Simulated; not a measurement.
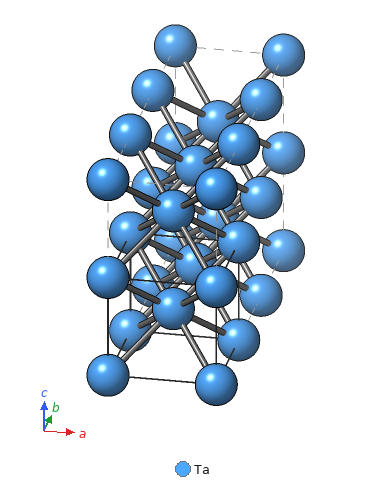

This ball-and-stick model is shown from a general direction. A 1×3×2 array of cells is drawn; the conventional unit cell has the solid edges.

Ta, space group I4/mmm (No. 139), a = 3.40 Å, b = 3.40 Å, c = 3.30 Å, α = 90.00°, β = 90.00°, γ = 90.00°.

Computational set-up: unnamed code, DFT LDA, scalar-relativistic, plane waves, PAW, E_cut = 420 eV, k-points about 0.13 Å⁻¹ apart, Methfessel-Paxton smearing of 0.02 eV, no spin polarisation.

### Is it conducting or gapped at this level?

No gap: in this calculation bands cross the Fermi level.

### Would the cell expand or shrink if it could?

The computed pressure is -18.6 GPa (stretched: it would shrink). The stress isn't hydrostatic: its largest component is 19.6 GPa in size.

The cell started as a structure as deposited in the Crystallography Open Database. The cell was then strained or its atoms displaced on purpose. An electronic-structure calculation with the program was run on it.

At this level of theory the cell isn't at rest (stretched, at -19 GPa), so its distances can differ from those at equilibrium, the more so the softer the solid.

Time and hardware: the LDA single point behind this took 3.2 s on one thread of AMD EPYC 9R45 (Zen 5), with a peak memory of 0.46 GiB. Launch command: `dft run input.yaml --threads 1 --pin off --max-ram 2560MiB --backend cpu --events-out ev --progress --plain --runs-dir out`. The host was shared with other jobs. The program was a development build.
